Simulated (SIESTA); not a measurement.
# ZrO2: 7 runs along one coordinate

System: ZrO2 (12 atoms in the cell).
Method: Kohn-Sham DFT of a periodic cell, PBE, PseudoDojo 0.4 standard, converted to PSML, no spin polarisation (SIESTA 5.4.2).

The 7 runs differ only in the geometry, by an even scaling of the cell at fixed fractional positions. The structure derives from an entry of the Crystallography Open Database.

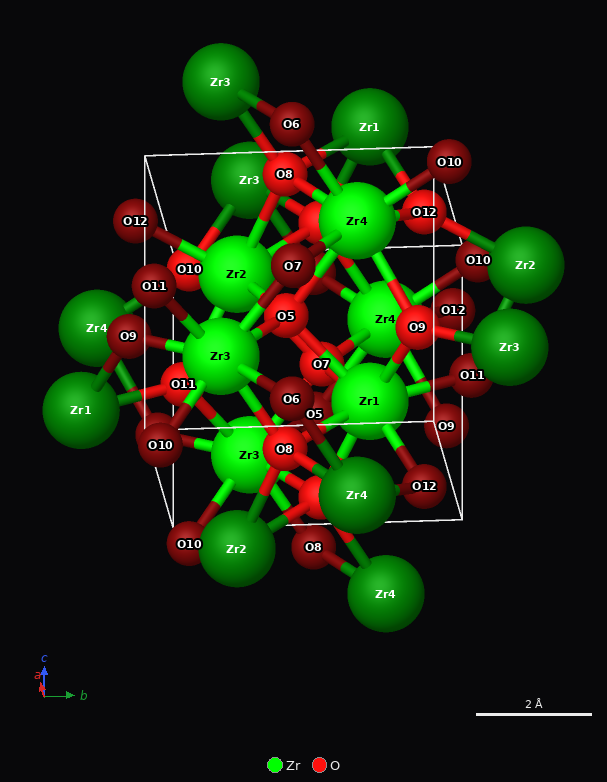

Figure 1. The structure of run 4 (ball-and-stick view of the cell of the calculation, seen at an oblique angle; neighbours outside the cell are drawn fainter; atoms are numbered from 1 in the order of the input). An atom can appear more than once, as a periodic image.

### Input of run 4
```
SystemName                      Baddeleyite
SystemLabel                     ZrO2
NumberOfSpecies                 2
NumberOfAtoms                   12
%block ChemicalSpeciesLabel
  1  40 Zr
  2   8 O
%endblock ChemicalSpeciesLabel

LatticeConstant                 1.0 Ang
%block LatticeVectors
     5.2600000000     0.0000000000     0.0000000000
     0.0000000000     5.0680000000     0.0000000000
     0.0000000000     0.0000000000     5.0770000000
%endblock LatticeVectors
AtomicCoordinatesFormat         Fractional
%block AtomicCoordinatesAndAtomicSpecies
     0.5300000000     0.7330000000     0.2500000000  1  Zr
     0.4700000000     0.2670000000     0.7500000000  1  Zr
     0.0300000000     0.2670000000     0.2500000000  1  Zr
     0.9700000000     0.7330000000     0.7500000000  1  Zr
     0.7290000000     0.4630000000     0.5000000000  2  O
     0.2710000000     0.5370000000     0.0000000000  2  O
     0.2290000000     0.5370000000     0.5000000000  2  O
     0.7710000000     0.4630000000     0.0000000000  2  O
     0.8610000000     0.9320000000     0.3940000000  2  O
     0.1390000000     0.0680000000     0.8940000000  2  O
     0.3610000000     0.0680000000     0.3940000000  2  O
     0.6390000000     0.9320000000     0.8940000000  2  O
%endblock AtomicCoordinatesAndAtomicSpecies

%block kgrid.MonkhorstPack
    5   0   0  0.0
    0   5   0  0.0
    0   0   5  0.0
%endblock kgrid.MonkhorstPack
XC.Functional                   GGA
XC.Authors                      PBE
PAO.BasisSize                   DZP
PAO.EnergyShift                 0.003 Ry
Mesh.Cutoff                     800 Ry
OccupationFunction              FD
ElectronicTemperature           0.05 eV
MaxSCFIterations                120
SCF.MustConverge                false
SCF.Mixer.Method                Pulay
SCF.Mixer.Weight                0.25
SCF.Mixer.History               8
SCF.DM.Tolerance                5.0e-05
SCF.H.Tolerance                 1.0e-03 eV
WriteForces                     true
Charge.Mulliken                 end
Charge.Hirshfeld                end
Charge.Voronoi                  end
SaveRho                         true
SaveElectrostaticPotential      true
%block PAO.Basis
  Zr 5
  n=4 0 2
    3.497 0.000
  n=5 0 2
    9.041 0.000
  n=4 1 2
    4.057 0.000
  n=5 1 1
    9.041
  n=4 2 2
    7.356 0.000
%endblock PAO.Basis
```

Command:
```bash
siesta ZrO2.fdf > ZrO2.out 2>&1
```

Run 5 has the same physical settings and fractional positions; its lattice vectors (Å) are:
```
   5.294835    0.000000    0.000000
   0.000000    5.101564    0.000000
   0.000000    0.000000    5.110623
```

### Results, with one run withheld

```tsv
run	volume per atom (Å³)	free energy per atom, from the lowest run given (meV)	pressure (GPa)	gap on the mesh (eV)
1	10.602	106.56	30.79	3.91
2	10.827	68.22	23.80	3.83
3	11.053	39.26	17.47	3.76
4	11.278	18.78	11.75	3.69
5	11.504	?	?	?
6	11.730	0.00	1.92	3.55
7	11.955	0.33	−2.30	3.49
```

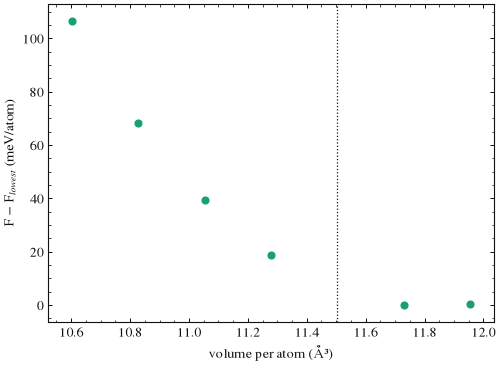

Figure 2. Free energy per atom of the runs given; the dotted line marks run 5.

What should run 5 give?

A cubic polynomial in V^(−2/3) (the Birch–Murnaghan form), fitted to the 6 runs given, misses them by at most 0.04 meV per atom. With x = V^(−2/3) − 0.19948 Å⁻², it reads F = 22.962 + 6880 x + 5.0571e+05 x² + 4.4577e+05 x³ (meV per atom). At run 5 it gives 5.93 meV per atom, and the run itself gives 5.93. The slope of the fit gives a pressure −dF/dV of 6.57 GPa there, and the run prints 6.60 GPa. The fit has its minimum at 11.829 Å³ per atom, where V d²F/dV² gives 222 GPa. Cell shape and fractional positions are held, so this is the stiffness under even scaling; the relaxed bulk modulus wasn't computed. The gap on the mesh goes, without turning, from 3.91 eV in run 1 to 3.49 eV in run 7; run 5 has 3.62 eV. These are gaps of this functional on this mesh, which can miss the band edges; they aren't the measured gap.

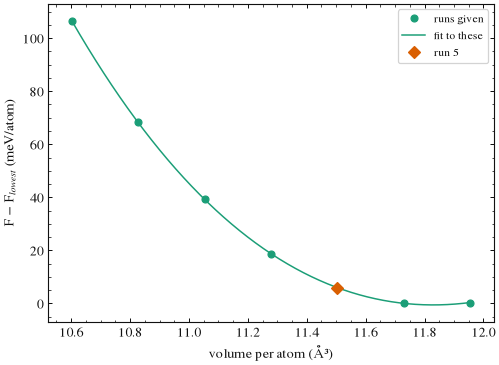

Figure 3. The fit and the withheld run.

### Some lines of the output (run 5)
```
[...]
outcell: Cell volume (Ang**3)        :    138.0479
stepf: Fermi-Dirac step function
siesta: Etot    =     -9100.181842
siesta: FreeEng =     -9100.181842
        iscf     Eharris(eV)        E_KS(eV)     FreeEng(eV)     dDmax    Ef(eV) dHmax(eV)
siesta: E_KS(eV) =            -9129.3584
siesta: E_KS - E_eggbox =     -9129.3584
siesta: Etot    =     -9129.358406
siesta: FreeEng =     -9129.358406
siesta:         Fermi =      -6.002685
siesta: Cell volume =        138.047862 Ang**3
    Orbital volume contribution        =           9.636227 eV
```

Notes: Points of doubt noted for this run: mulliken charges of long orbitals. With a small basis of atomic orbitals these values can differ much from converged plane-wave results.

Timing: 7 timed runs behind this (PBE single point; inputs of 12 atoms) took 4.6 to 5.4 min of wall time each (median 4.8 min), on one thread of Arm Neoverse V1. The hosts were shared with other jobs.
